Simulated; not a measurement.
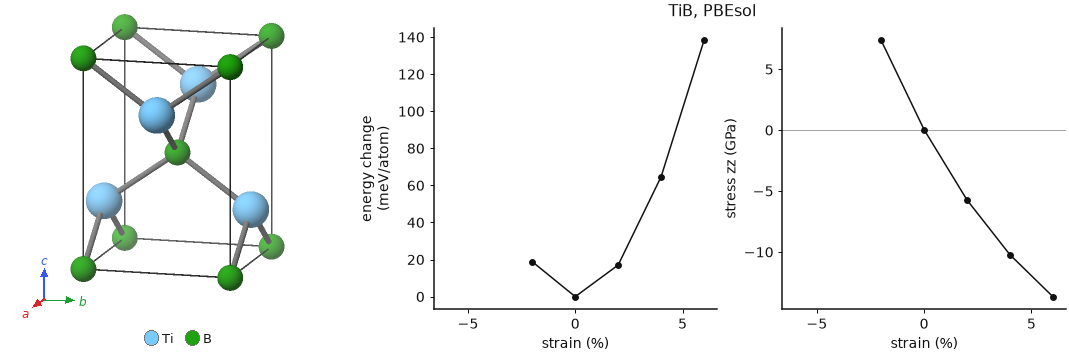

The plot gives the computed energy change and stress zz against strain for TiB, space group F-43m (No. 216). The cell is drawn beside the plot.

Structure:
```yaml
crystal:
  lattice:
    - [2.45334, 2.45334, 0.00000]
    - [-2.45334, 2.45334, 0.00000]
    - [0.00000, 0.00000, 4.90668]
  atoms:
    - { symbol: Ti, position: [0.50000, 0.00000, 0.25000] }
    - { symbol: Ti, position: [0.00000, 0.50000, 0.75000] }
    - { symbol: B, position: [0.00000, 0.00000, 0.00000] }
    - { symbol: B, position: [0.50000, 0.50000, 0.50000] }
```

How it was computed, with an electronic-structure code: energy, stress and cell of a relaxed crystal along a series of strains, atoms and what the cell freedom names relaxed within the symmetry; stress is positive in compression; plane waves with PAW datasets, Γ-centred k mesh; energies extrapolated to zero smearing. Level: PBEsol, no spin polarisation.

| setting | value |
| --- | --- |
| wave cutoff | 420 eV |
| k mesh | 12×12×10 |
| occupations | Gaussian |
| smearing width | 0.1 eV |
| strain kind | isotropic |
| cell freedom | cell held, all vectors scaled |

The points at strain −6 % and −4 % are left out of the plot. What values does the calculation give there?

```csv
strain (%),energy change (meV/atom),stress zz (GPa)
-6,189,28.03
-4,80,16.56
```

Time and hardware: 7 timed runs behind this (PBEsol single point; inputs of 4 atoms) took 14 to 31 s of wall time each (median 17 s), on one thread (processor not recorded). Launch command of the longest: `dft run input.yaml --threads 1 --pin off --max-ram 1331MiB --backend cpu --events-out ev --progress --plain --runs-dir out`. The program was a development build.
